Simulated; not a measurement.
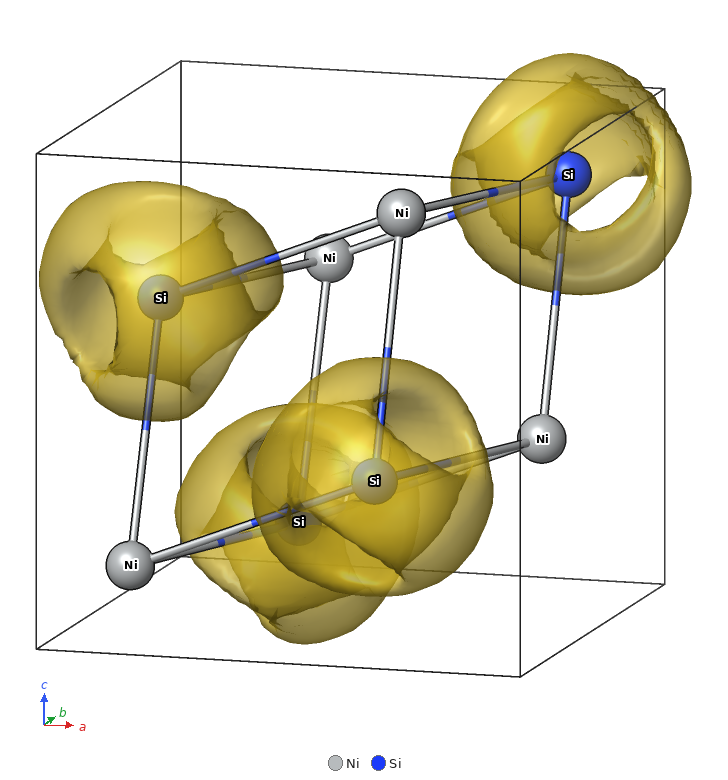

The picture shows: SiNi. Isosurface of the electron localisation function at 0.6 (yellow), seen slightly off an axis. Only the valence region is drawn (cores and ρ < 0.01 e/Å³ removed). Sticks mark near contacts.

Space group P2₁3; a cell that goes back to a database of computed crystals (as listed there, or changed since), not necessarily the ambient phase; the program warned that a starting moment wasn't kept; spin-polarised, but the moments vanished.

Computed with Kohn-Sham DFT of a periodic cell, PBE, built-in PAW.

Core electrons are frozen (PAW), and the valence fields are smoothed inside the atomic spheres.

The calculation's input:

```
crystal:
  lattice:
    - [4.503694, 0.0, 0.0]
    - [0.0, 4.503694, 0.0]
    - [0.0, 0.0, 4.503694]
  atoms:
    - { symbol: Ni, position: [0.149504, 0.149504, 0.149504], spin: 1.0 }
    - { symbol: Ni, position: [0.649504, 0.350496, 0.850496], spin: 1.0 }
    - { symbol: Ni, position: [0.850496, 0.649504, 0.350496], spin: 1.0 }
    - { symbol: Ni, position: [0.350496, 0.850496, 0.649504], spin: 1.0 }
    - { symbol: Si, position: [0.84683, 0.84683, 0.84683] }
    - { symbol: Si, position: [0.34683, 0.65317, 0.15317] }
    - { symbol: Si, position: [0.15317, 0.34683, 0.65317] }
    - { symbol: Si, position: [0.65317, 0.15317, 0.34683] }
hamiltonian:
  xc: pbe
  pseudopotentials: { kind: paw }
magnetization:
  spin_polarized: true
kpoints:
  mp_grid: { grid: [6, 6, 6] }
scf:
  occupations: { method: gaussian, width: 0.012 }
output:
  forces: true
  stress: true
  eigenvalues: true
  write_density: true
  write_potential: true
  elf: true
  volumetric_format: npy
```

Run with:

```sh
dft run input.yaml --threads 4 --pin off --max-ram 11264MiB --backend cpu --events-out ev --progress --plain --runs-dir out
```

Below, planes, directions and counts refer to the conventional cell (a = 4.50 Å, b = 4.50 Å, c = 4.50 Å, α = 90.00°, β = 90.00°, γ = 90.00°).

> What do the ELF domains correspond to?

At this value the surface marks out four regions wrapped around Si (the valence shell of each), counted in one cell of 8 atoms. Any copies at cell faces, edges or corners count once. Profiles from the grid: Si–Ni (2.36 Å): the ELF peaks at about 0.65 in the valence shell of Si, 0.9 Å from its nucleus, and is about 0.45 at the midpoint. Si–Ni (2.41 Å): the ELF peaks at about 0.70 in the valence shell of Si, 0.9 Å from its nucleus, and is about 0.45 at the midpoint.

Time and hardware: the PBE single point behind this (8 atoms in its input) needed 5.2 s of wall time on 4 threads of Intel Xeon 6975P-C (Granite Rapids), with a peak memory of 0.58 GiB. The host was shared with other jobs. The program was a development build.
